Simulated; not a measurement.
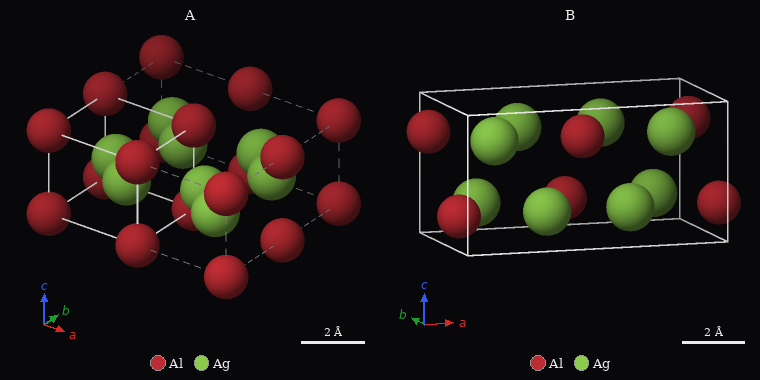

Two structures of AlAg$_{2}$, each relaxed to rest (conventional cells in solid outline, small ones repeated, not to one scale). Method: DFT PBE, scalar-relativistic, plane waves, PAW, without spin polarisation.

### State the structure in each panel.

A: AlB₂ type, P6/mmm. B: 12 atoms a cell on a base-centred orthorhombic lattice, Cmcm.

### What is the energy order of the two?

B is lower, by 146 meV/atom at this level of theory (energies at zero smearing). Volumes: A 17.6, B 16.9 Å³/atom.

One or both may be structure types tried for this composition rather than known phases.

Cost: of two timed runs behind this (PBE cell relaxation), the shorter took 47 s of wall time and the longer 3.8 min, on one thread of Arm Neoverse V1. Shared hosts; development build.
